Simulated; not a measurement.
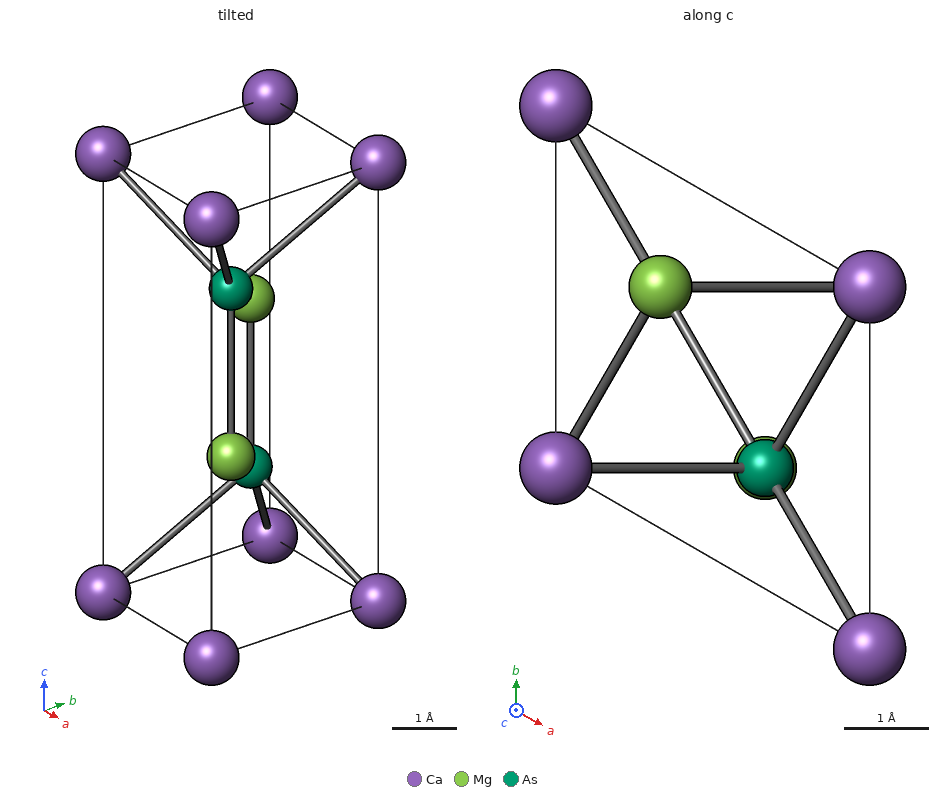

The figure gives a ball-and-stick picture of the atoms, viewed slightly off an axis and along the c axis. The parallelepiped is the conventional unit cell.

CaMg2As2, CaAl₂Si₂ type, space group P-3m1 (No. 164), a = 4.347 Å, b = 4.347 Å, c = 7.116 Å, α = 90.00°, β = 90.00°, γ = 120.00°. The cell started as a structure as deposited in the Crystallography Open Database. Earlier steps of the study may have refined or changed the cell and positions. A calculation with the program used it as input.

This one geometry was computed with an electronic-structure code (DFT, plane waves, PAW) at six levels of theory: r2SCAN, dielectric-dependent PBE0 (fraction 1/eps_inf of PBE), PBE, PBE with spin-orbit coupling, HSE06 and Hartree-Fock. It was relaxed beforehand with r2SCAN.

Which level gives the highest pressure at this volume, and what does that say about its equilibrium volume?

Highest: Hartree-Fock (4.2 GPa), which points to the largest equilibrium volume. Lowest, with the smallest volume: r2SCAN (0.0 GPa) and HSE06 (0.2 GPa). Levels within 0.5 GPa of each other can't be told apart.

How does the band gap change with the level of theory?

PBE with spin-orbit coupling: a gap of 1.20 eV, indirect; PBE: a gap of 1.26 eV, indirect; r2SCAN: a gap of 1.67 eV, indirect; dielectric-dependent PBE0 (fraction 1/eps_inf of PBE): a gap of 1.83 eV, indirect; HSE06: a gap of 1.91 eV, indirect; Hartree-Fock: a gap of 7.09 eV, indirect.

Collect the results in a table.

| level | cutoff (eV) | k-mesh of the run's cell | gap (eV) | pressure (GPa) |
| --- | --- | --- | --- | --- |
| r2SCAN | 500 | 12×12×4 | 1.67 | 0.0 |
| dielectric-dependent PBE0 (fraction 1/eps_inf of PBE) | 420 | 6×6×2 | 1.83 | 0.6 |
| PBE | 420 | 12×12×4 | 1.26 | 1.0 |
| PBE with spin-orbit coupling | 420 | 12×12×4 | 1.20 | 1.0 |
| HSE06 | 420 | 6×6×2 | 1.91 | 0.2 |
| Hartree-Fock | 420 | 6×6×2 | 7.09 | 4.2 |

Gaps are taken on the k-mesh or band path of each run.

Run times: 6 timed runs behind this (inputs of 5 atoms) took 7.6 s to 3.5 min of wall time each (median 28 s), on 2 threads of AMD EPYC 7R13 (Zen 3), plus one NVIDIA H100 GPU for 4 of the runs. Of these: PBE band structure, 11 s on 2 threads; r2SCAN single point, 19 s on 2 threads; HSE06 single point, 38 s on one NVIDIA H100 GPU, with 2 threads. Each time covers all that its run computed. The hosts were shared with other jobs. The program was a development build.
